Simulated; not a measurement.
## Run report: K7I8 (charge −1), nudged elastic band (part 1 of 2)

System: K7I8 (defect cell, 15 atoms in the cell, total charge −1).
Method: DFT PBE, scalar-relativistic, plane waves, PAW, no spin polarisation.

The structure derives from a Materials Project entry. It belongs to a series of runs on one base structure; here: band between the two ends.

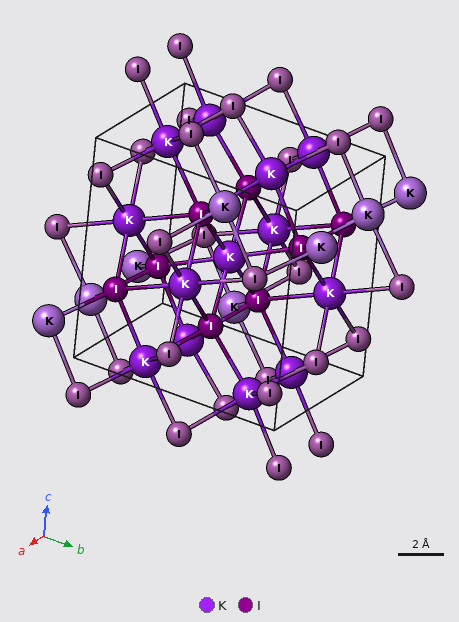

Fig. 1: The input geometry (ball-and-stick view of the cell of the calculation, seen slightly off an axis; neighbours outside the cell are drawn fainter).

Results in brief

| quantity | value |
| --- | --- |
| outcome | converged |
| barrier, forward | 0.381 eV |
| barrier, backward | 0.382 eV |
| electrons treated | 200 |
| hardware | 4 threads of Intel Xeon (Sapphire Rapids), 64 GiB of memory available, shared host |
| wall time | 16 min (CPU time 60 min) |
| peak memory | 8.7 GiB |

Notes

The order of the saddle point was not checked.

Input
```yaml
crystal:
  lattice:
    - [-4.9712907652, -8.6067272299, 0.0]
    - [-4.9712907652, 8.6067272299, 0.0]
    - [4.9712907652, 0.0, -8.6793134975]
  atoms:
    - { symbol: K, position: [0.5, 0.0, 0.5] }
    - { symbol: K, position: [0.0, 0.5, 0.5] }
    - { symbol: K, position: [0.5, 0.5, 0.5] }
    - { symbol: K, position: [0.7649876297, 0.7675732354, 0.0325608651] }
    - { symbol: K, position: [0.2559159423, 0.7559159423, 0.0] }
    - { symbol: K, position: [0.7440840577, 0.2440840577, 0.0] }
    - { symbol: K, position: [0.2350123703, 0.2324267646, -0.0325608651] }
    - { symbol: I, position: [0.2959287413, 0.9506881931, 0.7466169344] }
    - { symbol: I, position: [0.7801922, 0.9524862814, 0.7608683956] }
    - { symbol: I, position: [0.3083821142, 0.4806761956, 0.7608683956] }
    - { symbol: I, position: [0.7935253754, 0.4606436654, 0.7541690408] }
    - { symbol: I, position: [0.7040712587, 0.0493118069, 0.2533830656] }
    - { symbol: I, position: [0.2198078, 0.0475137186, 0.2391316044] }
    - { symbol: I, position: [0.6916178858, 0.5193238044, 0.2391316044] }
    - { symbol: I, position: [0.2064746246, 0.5393563346, 0.2458309592] }
total_charge: -1
basis:
  ecutwfc: 420
kpoints:
  mp_grid: { grid: [4, 4, 4] }
hamiltonian:
  xc: pbe
scf:
  occupations: { method: gaussian, width: 0.05 }
output:
  forces: true
neb:
  images: 5
  f_tol: 0.05
  max_iterations: 60
  order_check: false
  final_atoms:
    - { symbol: K, position: [0.5065527312, 0.0065527312, 0.5] }
    - { symbol: K, position: [-0.0065527312, 0.4934472688, 0.5] }
    - { symbol: K, position: [0.5166775579, 0.5142128069, 0.5308903648] }
    - { symbol: K, position: [0.9833224421, 0.9857871931, 0.4691096352] }
    - { symbol: K, position: [0.25, 0.75, 0.0] }
    - { symbol: K, position: [0.75, 0.25, 0.0] }
    - { symbol: K, position: [0.25, 0.25, 0.0] }
    - { symbol: I, position: [0.2886293876, 0.9563691463, 0.7449985339] }
    - { symbol: I, position: [0.7978261355, 0.9700884246, 0.7388887181] }
    - { symbol: I, position: [0.2688002935, 0.4410625826, 0.7388887181] }
    - { symbol: I, position: [0.7992306546, 0.4541283552, 0.7533590099] }
    - { symbol: I, position: [0.7007693454, 0.0458716448, 0.2466409901] }
    - { symbol: I, position: [0.2311997065, 0.0589374174, 0.2611112819] }
    - { symbol: I, position: [0.7021738645, 0.5299115754, 0.2611112819] }
    - { symbol: I, position: [0.2113706124, 0.5436308537, 0.2550014661] }
  climbing: false
```

Command:
```bash
dft run input.yaml --threads 4 --pin off --max-ram 9216MiB --backend cpu --events-out ev --progress --plain --runs-dir out
```

What the program printed
```
Warning: neb: disabling space-group detection — the band's intermediate images generally break the endpoint symmetry, so no spatial operation reduces the k-mesh or symmetrises the density, except that a semilocal band can use its path's symmetry ahead of convergence; time reversal is kept, so that k and −k are solved as one point where they differ and the mesh holds both, and exact exchange and, on two spinor components, a DFT+U term hold to it where the run has them: on two components no moment then forms, and a state that bears one, which a typed moment (crystal.atoms[].spin; refused beside efield: under a hybrid functional) reaches, can lie lower, under hf by electronvolts; crystal.symmetry.detect: false (a key that needs symmetry detection or time reversal refuses this as the deck is read) with time_reversal: false beside it drops time reversal too
Engine: dft, x86_64-unknown-linux-gnu
Pseudopotentials: kind: paw
Pseudopotential: K, paw, valence charge 9, recommended cutoff 420 eV (normal), K.paw
Pseudopotential: I, paw, valence charge 17, recommended cutoff 420 eV (normal), I.paw
Functional definition: PBE
  parameter kappa = 0.804
  parameter beta = 0.06672455060314922
  exchange = pbe_x(kappa = kappa, mu = beta*pi^2/3)
  correlation = pbe_c(beta = beta)
NEB image 0
Crystal: 15 atoms, lattice volume = 742.716 Å³
Basis set: ecut = 420 eV, 14557 PW (Γ), exchange–correlation on 144×144×144 points (8 copies of the dense FFT grid, shifted against one another)
Bands: 120, of which v1, the nominal top of the filled ones, is band 100 counted from 1 (99 counted from 0)
Symmetry: 1 space group operations
k-points: 36 of 64 (time reversal used)
Non-local potential: K, projectors of the file, l = 0: 3, l = 1: 2, l = 2: 2
Non-local potential: I, projectors of the file, l = 0: 2, l = 1: 2, l = 2: 2, l = 3: 2
PAW form: soft (Blöchl's): semilocal exchange-correlation on the pseudo side does not see the compensation charge
PAW one-centre angular grid: K, 110 points (default); XC on 64 Gauss nodes
PAW one-centre angular grid: I, 590 points (default); XC on 64 Gauss nodes
Initial density: superposition of atomic densities (neutral atoms scaled as one to the charged cell's electrons: chi_scale 0, normalization atom), corrected by the library's trained network
Initial wavefunctions: pseudopotential atomic-orbital guess
Functional: x = pbe(κ = 0.804, μ = 0.2195149727645171), c = pbe(β = 0.06672455060314922)
SCF iter   1: F=—  HF=-70886.357605 eV  |F-HF|=—  |Δ(HF+E_count)|=         —  Δρ=8.33e-3  dr2=7.00e-1  ethr=1.77e-3  ⟨swp⟩=11.0  Hψ=21817  notcnv=0  defer=48
preconditioner: auto → Resta (q_TF=auto, 2.192 Å⁻¹)  ε∞=2.2  [insulator: Δε(μ)=3.625 eV  Ē_g=12.690 eV  σ=0.050 eV  W_gap=1.00  n_scr=126 (ndim 8)  ℏωp=14.0 eV  f_vac=0.205  D(μ)=0.00/eV (n_scr^D=0)  ε∞_Penn≈2.2]
SCF iter   2: F=—  HF=-70886.054532 eV  |F-HF|=—  |Δ(HF+E_count)|=   3.03e-1  Δρ=2.85e-3  dr2=7.94e-2  ethr=3.50e-4  ⟨swp⟩=3.0  Hψ=8656  notcnv=0  defer=485
SCF iter   3: F=—  HF=-70886.018302 eV  |F-HF|=—  |Δ(HF+E_count)|=   3.62e-2  Δρ=4.34e-4  dr2=2.42e-3  ethr=3.97e-5  ⟨swp⟩=3.4  Hψ=7598  notcnv=0  defer=485
SCF iter   4: F=—  HF=-70886.018107 eV  |F-HF|=—  |Δ(HF+E_count)|=   1.95e-4  Δρ=9.17e-5  dr2=1.38e-4  ethr=1.21e-6  ⟨swp⟩=2.9  Hψ=7435  notcnv=0  defer=485
SCF iter   5: F=—  HF=-70886.018129 eV  |F-HF|=—  |Δ(HF+E_count)|=   2.20e-5  Δρ=5.41e-5  dr2=3.40e-5  ethr=6.90e-8  ⟨swp⟩=2.0  Hψ=7075  notcnv=0  defer=485
SCF iter   6: F=—  HF=-70886.018306 eV  |F-HF|=—  |Δ(HF+E_count)|=   1.77e-4  Δρ=1.29e-5  dr2=2.05e-6  ethr=1.70e-8  ⟨swp⟩=2.0  Hψ=7770  notcnv=0  defer=485
SCF iter   7: F=—  HF=-70886.018308 eV  |F-HF|=—  |Δ(HF+E_count)|=   2.22e-6  Δρ=5.70e-6  dr2=2.24e-7  ethr=1.02e-9  ⟨swp⟩=2.0  Hψ=7129  notcnv=0  defer=485
SCF iter   8: F=-70886.018309 eV  HF=-70886.018308 eV  |F-HF|=1.27e-8  |Δ(HF+E_count)|=   1.45e-7  Δρ=1.20e-6  dr2=1.08e-8  ethr=5.00e-11  ⟨swp⟩=4.1  Hψ=13379  notcnv=0
SCF 1 converged in 8 iterations: F = -70886.018309 eV  dr2 = 1.08e-8
  greatest PAW one-centre occupation: 0.999 electrons in one spin orbital (limit 2), on the I atom at site 7 (counted from 0), in its partial waves of l = 2
NSCF: frozen V_eff on 36 k-points
NEB image 6
SCF iter   1: F=—  HF=-70886.358063 eV  |F-HF|=—  |Δ(HF+E_count)|=         —  Δρ=8.33e-3  dr2=7.00e-1  ethr=1.77e-3  ⟨swp⟩=11.0  Hψ=21811  notcnv=0  defer=48
preconditioner: auto → Resta (q_TF=auto, 2.192 Å⁻¹)  ε∞=2.2  [insulator: Δε(μ)=3.624 eV  Ē_g=12.690 eV  σ=0.050 eV  W_gap=1.00  n_scr=126 (ndim 8)  ℏωp=14.0 eV  f_vac=0.206  D(μ)=0.00/eV (n_scr^D=0)  ε∞_Penn≈2.2]
SCF iter   2: F=—  HF=-70886.055215 eV  |F-HF|=—  |Δ(HF+E_count)|=   3.03e-1  Δρ=2.84e-3  dr2=7.91e-2  ethr=3.50e-4  ⟨swp⟩=2.9  Hψ=8528  notcnv=0  defer=484
SCF iter   3: F=—  HF=-70886.018773 eV  |F-HF|=—  |Δ(HF+E_count)|=   3.64e-2  Δρ=4.42e-4  dr2=2.47e-3  ethr=3.95e-5  ⟨swp⟩=3.1  Hψ=7416  notcnv=0  defer=484
SCF iter   4: F=—  HF=-70886.018581 eV  |F-HF|=—  |Δ(HF+E_count)|=   1.91e-4  Δρ=9.39e-5  dr2=1.41e-4  ethr=1.24e-6  ⟨swp⟩=2.8  Hψ=7436  notcnv=0  defer=484
SCF iter   5: F=—  HF=-70886.018602 eV  |F-HF|=—  |Δ(HF+E_count)|=   2.03e-5  Δρ=5.14e-5  dr2=3.15e-5  ethr=7.04e-8  ⟨swp⟩=2.0  Hψ=7076  notcnv=0  defer=484
SCF iter   6: F=—  HF=-70886.018782 eV  |F-HF|=—  |Δ(HF+E_count)|=   1.80e-4  Δρ=1.27e-5  dr2=2.06e-6  ethr=1.57e-8  ⟨swp⟩=2.0  Hψ=7560  notcnv=0  defer=484
SCF iter   7: F=—  HF=-70886.018784 eV  |F-HF|=—  |Δ(HF+E_count)|=   2.21e-6  Δρ=5.38e-6  dr2=1.93e-7  ethr=1.03e-9  ⟨swp⟩=2.0  Hψ=7298  notcnv=0  defer=484
SCF iter   8: F=-70886.018784 eV  HF=-70886.018784 eV  |F-HF|=1.16e-8  |Δ(HF+E_count)|=   1.52e-7  Δρ=1.12e-6  dr2=9.96e-9  ethr=5.00e-11  ⟨swp⟩=4.0  Hψ=13542  notcnv=0
SCF 2 converged in 8 iterations: F = -70886.018784 eV  dr2 = 9.96e-9
[... from here on the iterations of each SCF are left out, up to the last one ...]
NSCF: frozen V_eff on 36 k-points
NEB end point (image 0): max|allowed force component| = 1.569e-2 eV/Å (the criterion of neb.relax_end_points is 1.000e-2)
NEB end point (image 6): max|allowed force component| = 7.425e-3 eV/Å (the criterion of neb.relax_end_points is 1.000e-2)
NEB image 1
preconditioner: auto → Resta (q_TF=auto, 2.192 Å⁻¹)  ε∞=2.2  [insulator: Δε(μ)=3.569 eV  Ē_g=12.678 eV  σ=0.050 eV  W_gap=1.00  n_scr=126 (ndim 8)  ℏωp=14.0 eV  f_vac=0.210  D(μ)=0.00/eV (n_scr^D=0)  ε∞_Penn≈2.2]
SCF 3 converged in 8 iterations: F = -70885.829260 eV  dr2 = 1.19e-8
NEB image 2
preconditioner: auto → Resta (q_TF=auto, 2.192 Å⁻¹)  ε∞=2.2  [insulator: Δε(μ)=3.500 eV  Ē_g=12.669 eV  σ=0.050 eV  W_gap=1.00  n_scr=126 (ndim 8)  ℏωp=14.0 eV  f_vac=0.219  D(μ)=0.00/eV (n_scr^D=0)  ε∞_Penn≈2.2]
SCF 4 converged in 8 iterations: F = -70885.451768 eV  dr2 = 1.80e-8
NEB image 3
preconditioner: auto → Resta (q_TF=auto, 2.192 Å⁻¹)  ε∞=2.2  [insulator: Δε(μ)=3.467 eV  Ē_g=12.665 eV  σ=0.050 eV  W_gap=1.00  n_scr=126 (ndim 8)  ℏωp=14.0 eV  f_vac=0.221  D(μ)=0.00/eV (n_scr^D=0)  ε∞_Penn≈2.2]
SCF 5 converged in 8 iterations: F = -70885.250842 eV  dr2 = 1.89e-8
NEB image 4
SCF 6 converged in 8 iterations: F = -70885.460575 eV  dr2 = 1.70e-8
NEB image 5
preconditioner: auto → Resta (q_TF=auto, 2.192 Å⁻¹)  ε∞=2.2  [insulator: Δε(μ)=3.568 eV  Ē_g=12.679 eV  σ=0.050 eV  W_gap=1.00  n_scr=126 (ndim 8)  ℏωp=14.0 eV  f_vac=0.210  D(μ)=0.00/eV (n_scr^D=0)  ε∞_Penn≈2.2]
SCF 7 converged in 8 iterations: F = -70885.837409 eV  dr2 = 1.13e-8
NEB iter   1: max|band force component| = 1.184e0 eV/Å  barrier→ = 0.7675 eV  barrier← = 0.7679 eV  Δτ_max = 0.2000 Å  (56 SCF iters)
NEB image 1
Initial density: handed on by an earlier stage of this run
Initial wavefunctions: those handed on with the density
preconditioner: auto → Resta (q_TF=auto, 2.192 Å⁻¹)  ε∞=2.2  [insulator: Δε(μ)=3.680 eV  Ē_g=12.809 eV  σ=0.050 eV  W_gap=1.00  n_scr=126 (ndim 8)  ℏωp=14.0 eV  f_vac=0.195  D(μ)=0.00/eV (n_scr^D=0)  ε∞_Penn≈2.2]
SCF 8 converged in 7 iterations: F = -70885.895399 eV  dr2 = 2.26e-8
NEB image 2
preconditioner: auto → Resta (q_TF=auto, 2.192 Å⁻¹)  ε∞=2.2  [insulator: Δε(μ)=3.602 eV  Ē_g=12.794 eV  σ=0.050 eV  W_gap=1.00  n_scr=126 (ndim 8)  ℏωp=14.0 eV  f_vac=0.203  D(μ)=0.00/eV (n_scr^D=0)  ε∞_Penn≈2.2]
SCF 9 converged in 7 iterations: F = -70885.711329 eV  dr2 = 5.86e-8
NEB image 3
preconditioner: auto → Resta (q_TF=auto, 2.192 Å⁻¹)  ε∞=2.2  [insulator: Δε(μ)=3.561 eV  Ē_g=12.792 eV  σ=0.050 eV  W_gap=1.00  n_scr=126 (ndim 8)  ℏωp=14.0 eV  f_vac=0.205  D(μ)=0.00/eV (n_scr^D=0)  ε∞_Penn≈2.2]
SCF 10 converged in 7 iterations: F = -70885.615001 eV  dr2 = 5.18e-8
NEB image 4
preconditioner: auto → Resta (q_TF=auto, 2.192 Å⁻¹)  ε∞=2.2  [insulator: Δε(μ)=3.603 eV  Ē_g=12.795 eV  σ=0.050 eV  W_gap=1.00  n_scr=126 (ndim 8)  ℏωp=14.0 eV  f_vac=0.203  D(μ)=0.00/eV (n_scr^D=0)  ε∞_Penn≈2.2]
SCF 11 converged in 7 iterations: F = -70885.715369 eV  dr2 = 5.98e-8
NEB image 5
SCF 12 converged in 7 iterations: F = -70885.900097 eV  dr2 = 2.32e-8
NEB iter   2: max|band force component| = 1.857e-1 eV/Å  barrier→ = 0.4033 eV  barrier← = 0.4038 eV  Δτ_max = 0.0539 Å  (35 SCF iters)
NEB image 1
preconditioner: auto → Resta (q_TF=auto, 2.192 Å⁻¹)  ε∞=2.2  [insulator: Δε(μ)=3.700 eV  Ē_g=12.811 eV  σ=0.050 eV  W_gap=1.00  n_scr=126 (ndim 8)  ℏωp=14.0 eV  f_vac=0.195  D(μ)=0.00/eV (n_scr^D=0)  ε∞_Penn≈2.2]
SCF 13 converged in 6 iterations: F = -70885.904850 eV  dr2 = 5.14e-8
NEB image 2
preconditioner: auto → Resta (q_TF=auto, 2.192 Å⁻¹)  ε∞=2.2  [insulator: Δε(μ)=3.620 eV  Ē_g=12.800 eV  σ=0.050 eV  W_gap=1.00  n_scr=126 (ndim 8)  ℏωp=14.0 eV  f_vac=0.204  D(μ)=0.00/eV (n_scr^D=0)  ε∞_Penn≈2.2]
SCF 14 converged in 6 iterations: F = -70885.719532 eV  dr2 = 3.91e-8
NEB image 3
preconditioner: auto → Resta (q_TF=auto, 2.192 Å⁻¹)  ε∞=2.2  [insulator: Δε(μ)=3.593 eV  Ē_g=12.795 eV  σ=0.050 eV  W_gap=1.00  n_scr=126 (ndim 8)  ℏωp=14.0 eV  f_vac=0.206  D(μ)=0.00/eV (n_scr^D=0)  ε∞_Penn≈2.2]
SCF 15 converged in 6 iterations: F = -70885.637124 eV  dr2 = 7.56e-8
NEB image 4
preconditioner: auto → Resta (q_TF=auto, 2.192 Å⁻¹)  ε∞=2.2  [insulator: Δε(μ)=3.621 eV  Ē_g=12.801 eV  σ=0.050 eV  W_gap=1.00  n_scr=126 (ndim 8)  ℏωp=14.0 eV  f_vac=0.204  D(μ)=0.00/eV (n_scr^D=0)  ε∞_Penn≈2.2]
SCF 16 converged in 6 iterations: F = -70885.722875 eV  dr2 = 3.67e-8
NEB image 5
iter 1 solved again at ethr=7.36e-6 eV; its pass at ethr=3.10e-3 eV (dr2=1.47e-2 eV) is discarded
SCF iter   1: F=—  HF=-70885.914253 eV  |F-HF|=—  |Δ(HF+E_count)|=         —  Δρ=1.32e-3  dr2=1.75e-2  ethr=7.36e-6  ⟨swp⟩=3.0  Hψ=17945  notcnv=0
preconditioner: auto → Resta (q_TF=auto, 2.192 Å⁻¹)  ε∞=2.2  [insulator: Δε(μ)=3.701 eV  Ē_g=12.811 eV  σ=0.050 eV  W_gap=1.00  n_scr=126 (ndim 8)  ℏωp=14.0 eV  f_vac=0.195  D(μ)=0.00/eV (n_scr^D=0)  ε∞_Penn≈2.2]
SCF iter   2: F=—  HF=-70885.908814 eV  |F-HF|=—  |Δ(HF+E_count)|=   5.44e-3  Δρ=5.03e-4  dr2=8.96e-4  ethr=7.36e-6  ⟨swp⟩=2.0  Hψ=7560  notcnv=0
SCF iter   3: F=—  HF=-70885.908655 eV  |F-HF|=—  |Δ(HF+E_count)|=   1.59e-4  Δρ=2.01e-4  dr2=1.07e-4  ethr=4.48e-7  ⟨swp⟩=2.0  Hψ=6198  notcnv=0
SCF iter   4: F=—  HF=-70885.908660 eV  |F-HF|=—  |Δ(HF+E_count)|=   5.00e-6  Δρ=2.37e-5  dr2=6.33e-6  ethr=5.37e-8  ⟨swp⟩=2.2  Hψ=7382  notcnv=0
SCF iter   5: F=—  HF=-70885.908844 eV  |F-HF|=—  |Δ(HF+E_count)|=   1.84e-4  Δρ=6.81e-6  dr2=4.76e-7  ethr=3.16e-9  ⟨swp⟩=2.0  Hψ=7236  notcnv=0
SCF iter   6: F=-70885.908845 eV  HF=-70885.908845 eV  |F-HF|=2.79e-8  |Δ(HF+E_count)|=   4.91e-7  Δρ=2.33e-6  dr2=4.51e-8  ethr=5.00e-11  ⟨swp⟩=5.0  Hψ=14609  notcnv=0
SCF 17 converged in 6 iterations: F = -70885.908845 eV  dr2 = 4.51e-8
NEB image 1
NSCF: frozen V_eff on 36 k-points
NEB image 2
NSCF: frozen V_eff on 36 k-points
NEB image 4
NSCF: frozen V_eff on 36 k-points
NEB image 5
NSCF: frozen V_eff on 36 k-points
NEB image 3
NSCF: frozen V_eff on 36 k-points
the band table was solved once a step of the walk had ended and its energy, with any forces and stress, was formed, with the checks that follow a solve (22237 applications of the Hamiltonian). They found nothing against the state; the energy, forces and stress were not computed again (output.eigenvalues in the input reference)
NEB iter   3: max|band force component| = 3.948e-2 eV/Å  barrier→ = 0.3812 eV  barrier← = 0.3817 eV  Δτ_max = 0.0000 Å  (30 SCF iters)
```

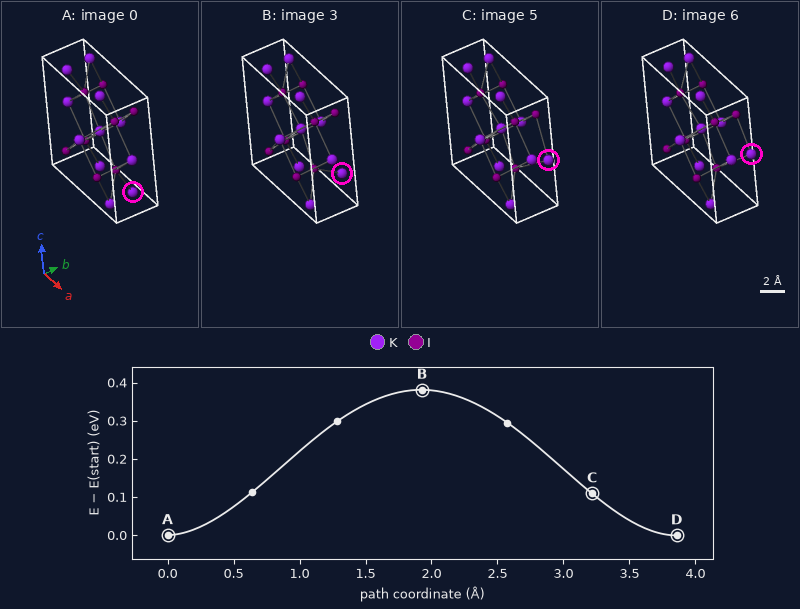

Fig. 2: Images of the last band (counted from 0; ball-and-stick, simulation cell, seen slightly off an axis), with the moving atom and its periodic copies ringed, above the energy along the path; the line is a cubic interpolation that uses the forces. The highest image is number 3, 0.381 eV above the start and 0.382 eV above the end; start and end have the same energy. The path is 3.86 Å long, and K4 moves most (3.79 Å). The band converged in 3 iterations.

```
SCF converged after 6 iterations
Free energy (F): -70885.637124 eV
Harris-Foulkes:  -70885.637124 eV  (|F-HF|=3.01e-8)
Internal energy: -70885.637124 eV  (E = F + TS)
E sigma→0 (E₀):  -70885.637124 eV
Fermi energy:    3.546428 eV
--- Per-component energies (eV) ---
  E_band       = -4220.890565
  E_kinetic    = 3295.879251
  E_local      = -23583.993024  (includes V_loc(G=0)·N_el)
  E_nonlocal   = -631.179901
  E_hartree    = 11219.353738
  E_xc         = -1978.043526
  E_vxc        = -2192.320757  (∫ρ·V_xc dr)
  E_paw        = -44010.709631  (= ΣΔE_a)
  E_vpaw       = -3547.982784  (= ΣTr[D̂ρ^β])
  E_aug_tail   = -0.000080  (compensation charges beyond the density's cutoff)
  E_ewald      = -15196.943952
  E_smearing   = -0.000000  (= −TS)
  E_closure    = 0.000000  (closes the sum)
  E_deformation_potential = -8.672834  (in the stress; not in F)
  Σ components = -70885.637124   (vs F -70885.637124, Δ=0.00e0)
--- Forces (eV/Å), atoms counted from 1 ---
  atom   1  K      0.00768107    -0.00779544    -0.01908192
  atom   2  K     -0.00768112    -0.00779569    -0.01908165
  atom   3  K      0.00000013     0.00201264    -0.02628402
  atom   4  K     -0.00000003    -0.02867292    -0.00285197
  atom   5  K      0.00705836    -0.00790725     0.01948385
  atom   6  K     -0.00705850    -0.00790726     0.01948399
  atom   7  K     -0.00000004     0.00190662     0.02137397
  atom   8  I      0.00000067    -0.00029554     0.02368974
  atom   9  I      0.00061844     0.01084749     0.00134146
  atom  10  I     -0.00061866     0.01084829     0.00134082
  atom  11  I     -0.00000072     0.00085433    -0.02343389
  atom  12  I      0.00000070     0.03948525     0.00045869
  atom  13  I     -0.00866361    -0.00608296     0.00103079
  atom  14  I      0.00866289    -0.00608174     0.00103008
  atom  15  I     -0.00000046     0.00663657     0.00149016
  max |Σ_I F_I| component: 5.24e-5 eV/Å
--- Band table (eV; the first three rows and the last of 36) ---
```
